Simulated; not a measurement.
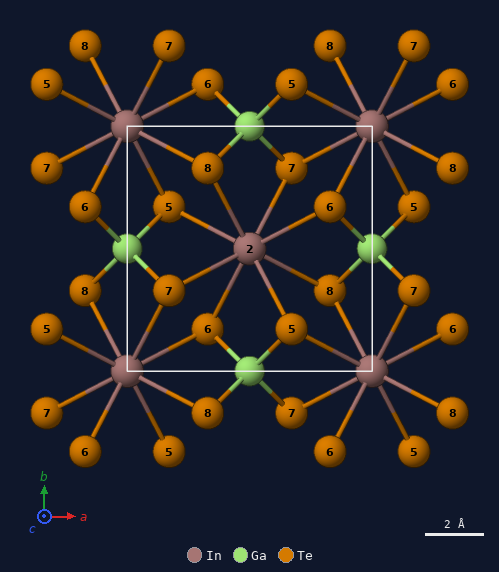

Solid InGaTe2 (set up in I4/mcm), before the relaxation. A ball-and-stick model of the conventional cell (2 times the calculation's cell), seen along the c axis. Lengths and directions refer to the drawn axes.

These are results of an electronic-structure code, DFT r2SCAN, scalar-relativistic, plane waves, PAW, not measurements.

Input file:
```yaml
crystal:
  lattice:
    - [-4.285169, 4.285169, 3.409848]
    - [4.285169, -4.285169, 3.409848]
    - [4.285169, 4.285169, -3.409848]
  atoms:
    - { symbol: In, position: [0.75, 0.75, 0.0] }
    - { symbol: In, position: [0.25, 0.25, 0.0] }
    - { symbol: Ga, position: [0.25, 0.75, 0.5] }
    - { symbol: Ga, position: [0.75, 0.25, 0.5] }
    - { symbol: Te, position: [0.171327, 0.671327, 0.842654] }
    - { symbol: Te, position: [0.671327, 0.828673, 0.5] }
    - { symbol: Te, position: [0.328673, 0.171327, 0.5] }
    - { symbol: Te, position: [0.828673, 0.328673, 0.157346] }
basis:
  ecutwfc: 500
kpoints:
  mp_grid: { grid: [6, 6, 6] }
hamiltonian:
  xc: r2scan
scf:
  occupations: { method: gaussian, width: 0.01 }
output:
  forces: true
  stress: true
  eigenvalues: true
  write_density: true
  write_potential: true
  elf: true
  volumetric_format: npy
relax:
  adjacent_minimum: "off"
  f_tol: 0.02
  max_steps: 70
  cell: { stress_tol: 0.1 }
```

Run as
```bash
dft run input.yaml --threads 2 --pin off --max-ram 5120MiB --backend cpu --events-out ev --progress --plain --runs-dir out
```

Predict the outcome.

The largest moves relative to the cell, 0.030 Å, are those of Te5, Te6, Te7 and Te8. Te8 goes along [1 1 0]. In and Ga stay in place. The volume changes by −1.2 %, with a = b 8.570 → 8.539 Å (−0.4 %), c 6.820 → 6.787 Å (−0.5 %). Near-neighbour distances that change, for instance: Ga3–Te5 2.687 → 2.653 Å, In1–Te5 3.605 → 3.599 Å. The space group stays I4/mcm (No. 140). Over 2 accepted moves (3 points after the start) the energy falls by 3.9 meV per atom. Largest force component: 0.24 eV/Å at the start, 0.0086 eV/Å at the end. The pressure goes from −1.02 to −0.03 GPa. The SCF was repeated once at an unchanged geometry on a basis and grid sized afresh for the cell, which shifted the energy by 0.1 meV per atom at most. Cost: 2.7 min on 2 threads of Arm Neoverse V1, on a shared host, peak memory 1.5 GiB.
